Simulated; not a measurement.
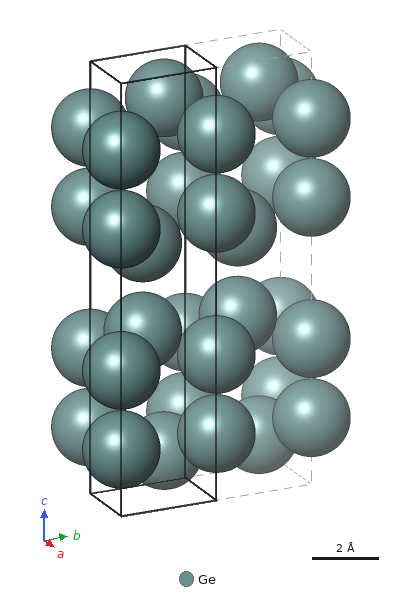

Space-filling representation of a periodic structure, projected slightly off an axis. Solid lines give the conventional unit cell, repeated here 1×2×1 times.

Ge, space group P-6m2 (No. 187), a = 4.00 Å, b = 4.00 Å, c = 13.40 Å, α = 90.00°, β = 90.00°, γ = 120.00°.

Level of theory and settings: unnamed code, DFT r2SCAN, scalar-relativistic, plane waves, PAW, plane-wave cutoff 500 eV, k-points about 0.18 Å⁻¹ apart, Gaussian smearing of 0.03 eV, no spin polarisation.

> Does it come out as a metal, or with a gap?

A semiconductor at this level, with a gap of 0.15 eV on the k-mesh (the true edges may lie between mesh points, so the gap can be somewhat smaller).

> Under what pressure is the structure?

The computed pressure is -0.9 GPa (stretched: it would shrink). The stress isn't hydrostatic: its largest component is 2.8 GPa in size.

The initial geometry was a structure listed in the Materials Project. The crystal was then opened or pressed together across a cut. A calculation with the program used it as input.

At this level of theory the run's own cell isn't at rest (forces up to 1.0 eV/Å), so its distances can differ from those at equilibrium, the more so the softer the solid.

Time and hardware: the r2SCAN single point behind this (8 atoms in its input) took 19 s on 2 threads of virtual AMD Turin (Zen 5), with a peak memory of 0.9 GiB. Launch command: `dft run input.yaml --threads 2 --pin off --max-ram 5120MiB --backend cpu --events-out ev --progress --plain --runs-dir out`. The host was shared with other jobs. The program was a development build.
